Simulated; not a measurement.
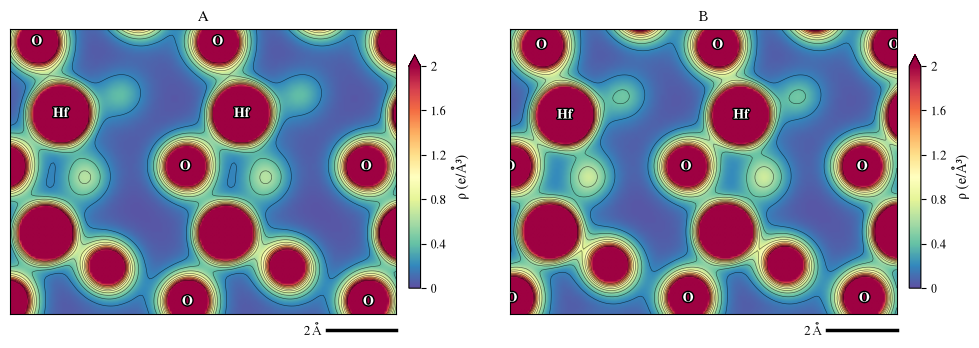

HfO2. The valence electron density of two cells that differ in size, on the (011) plane of each (indices in the axes of the calculation cell), at one length scale and on one colour scale; one has 11.1 and the other 12.0 Å³ an atom.

Theory: Kohn-Sham DFT of a periodic cell, LDA, spin-orbit coupling, built-in PAW.

The larger cell:

```
Hf O
1.0
     5.18535    0.00000    0.00000
     0.00000    5.25394    0.00000
    -0.86996    0.00000    5.28248
Hf O
4 8
Direct
  0.27550 0.46030 0.70800
  0.72450 0.96030 0.79200
  0.72450 0.53970 0.29200
  0.27550 0.03970 0.20800
  0.07420 0.16840 0.84670
  0.92580 0.66840 0.65330
  0.92580 0.83160 0.15330
  0.07420 0.33160 0.34670
  0.44870 0.74190 0.98010
  0.55130 0.24190 0.51990
  0.55130 0.25810 0.01990
  0.44870 0.75810 0.48010
```

The smaller cell: a = 5.049 Å, b = 5.116 Å, c = 5.213 Å, α = 90.00°, β = 99.35°, γ = 90.00°.

> Which panel shows the smaller cell, and what does the compression change?

Panel B is the smaller cell, by 8 % in volume. From the larger cell to the smaller, one Hf–O contact goes from 2.17 to 2.11 Å, and the density at its midpoint from 0.62 to 0.72 e/Å³; the pressure goes from −16 to 2.2 GPa; the Kohn–Sham gap goes from 3.9 eV to 4.1 eV.

Of two timed runs behind this (LDA single point with spin-orbit coupling; inputs of 12 atoms), the shorter needed 60 s of wall time and the longer 68 s, on 2 threads of AMD EPYC 9B45 (Zen 5). Launch command: `dft run input.yaml --threads 2 --pin off --max-ram 5120MiB --backend cpu --events-out ev --progress --plain --runs-dir out`. The hosts were shared with other jobs. The program was a development build.
